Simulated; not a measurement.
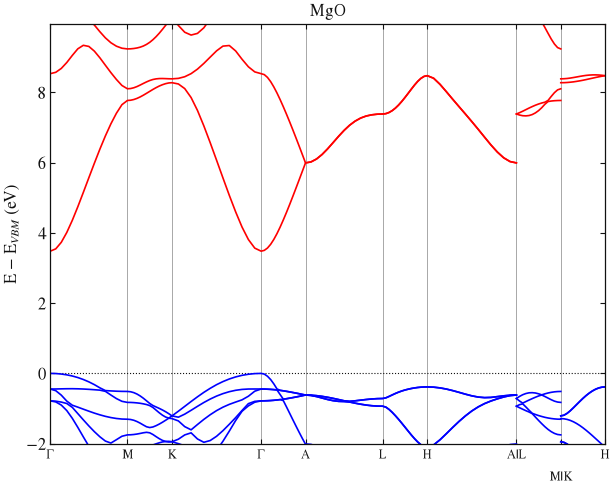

Band structure of wurtzite MgO, space group P6_3mc, 4 atoms in the cell (a = 3.308 Å, c = 4.983 Å (hexagonal axes)). Method: PBE, built-in PAW, no spin polarisation, no spin-orbit coupling, 9×9×6 k mesh, 420 eV cutoff, Fermi-Dirac smearing of 0.05 eV. Energies are counted from the top of the valence band.

The bands leave a gap. The gap along this path is 3.48 eV and direct: both edges lie at Γ. The top valence level at Γ is a single band, not degenerate (spin aside). The top valence band spans 1.2 eV and the lowest conduction band 5.0 eV. The direct gaps are 6.61 eV at A, 8.10 eV at L and 9.49 eV at K.

LDA, GGA and most meta-GGA functionals understate gaps. The cell is at 3 GPa in this functional. The usual form of MgO is rocksalt.

Cost: a run of the PBE band structure behind this (4 atoms in its input) took 9.9 s of wall time on one thread of Intel Xeon at 2.3 GHz, with a peak memory of 0.37 GiB. The host was shared, so the time is rough. The program was a development build.
